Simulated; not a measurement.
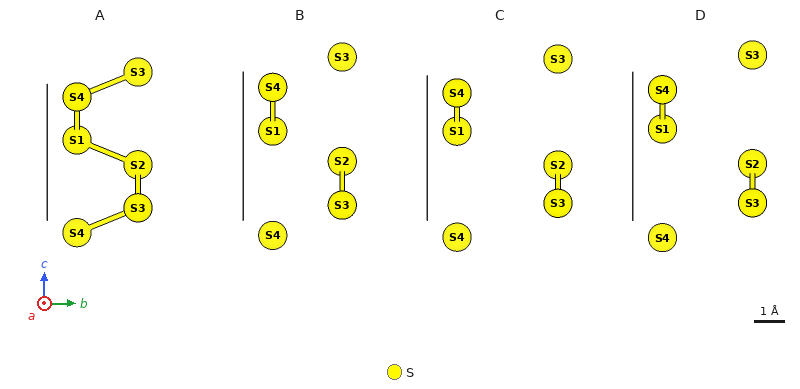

4 geometries from one relaxation of solid S (a generated structure, set up in Pmna) (coarse preliminary run), in shuffled order. Style: ball-and-stick. Shown: the 2 × 1 repeat of the cell, outlined in the plane, without the vacuum, along the a axis.

Case: P → S on all its sites, cell and atoms relaxed.

All numbers below come from an electronic-structure code, DFT r2SCAN, scalar-relativistic, plane waves, PAW. Settings: plane-wave cutoff 500 eV; k-point mesh 6 × 1 × 4; occupations gaussian; smearing width 0.1 eV; no spin polarisation; cell and atoms relaxed; force threshold 0.05 eV/Å; at most 60 steps.

Put them in the order of the run, from the start to the converged end.

Answer. A, B, D, C. They are steps 0, 2, 4, 8, at +798 meV per atom, +466 meV per atom, +20.2 meV per atom relative to the last. The energy falls by 798 meV per atom in 7 accepted moves (8 points after the start). The largest force component goes from 1.6 to 0.049 eV/Å. At 1 point the geometry stayed and the basis and grid were re-selected for the new cell (energy shift of 0.3 meV per atom at most each time). The largest moves relative to the cell and the layer's centre, 0.69 Å, are those of S1, S2, S3 and S4. S4 goes at 11° to the normal (−b side). In the plane the drawn cell goes a 6.501 → 6.604 Å (+1.6 %), c 4.580 → 4.867 Å (+6.3 %). Among the contacts that change: S1–S2 2.222 → 3.591 Å, S1–S4 2.179 → 2.096 Å. Near contacts open: S1–S2 (2.22 → 3.59 Å), S3–S4 (2.22 → 3.59 Å). Bond angles that change, for instance: S3–S2–S3 96.4° → 104.0°. The space group stays Pmna (No. 53). The run took 2.1 min on 1 thread of Intel(R) Xeon(R) 6975P-C (Granite Rapids), with other jobs on the host, peak memory 1.7 GiB.

Limits of the set-up: without a dispersion correction the spacing of layers or molecules that only dispersion holds together is unreliable.
